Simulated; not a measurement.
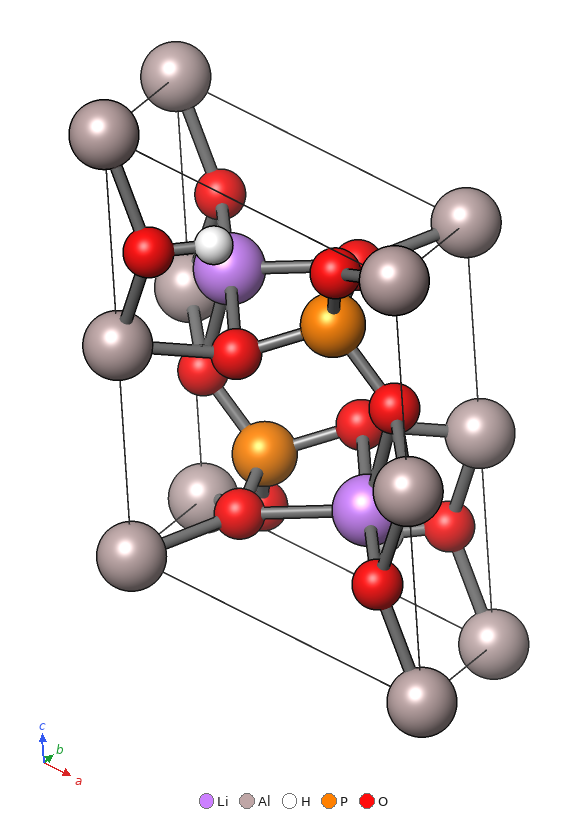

The crystal in a ball-and-stick representation, seen slightly off an axis. The lines enclose the conventional unit cell; boundary atoms appear with their images.

Lattice: a = 5.04 Å, b = 5.21 Å, c = 7.04 Å, α = 106.54°, β = 109.22°, γ = 98.02°.

The composition is LiAlPHO$_{5}$.

Q: Which of the 230 space groups is it?

A: P-1 (No. 2).

Q: Describe the environment of the H atoms.

A: Each H has one O at about 1.0 Å.

Q: What extended units do the bonds make?

A: The bonds build a three-dimensional framework.

Origin of the cell: a structure as deposited in the Crystallography Open Database. The geometry comes from a coarse first relaxation with DFT PBE+D3(BJ), scalar-relativistic, plane waves, PAW.

The PBE+D3(BJ) cell relaxation behind this (18 atoms in its input) took 41 s of wall time on 4 threads of Arm Neoverse V2, with a peak memory of 0.71 GiB. The host was shared, so the time is rough. The program was a development build.
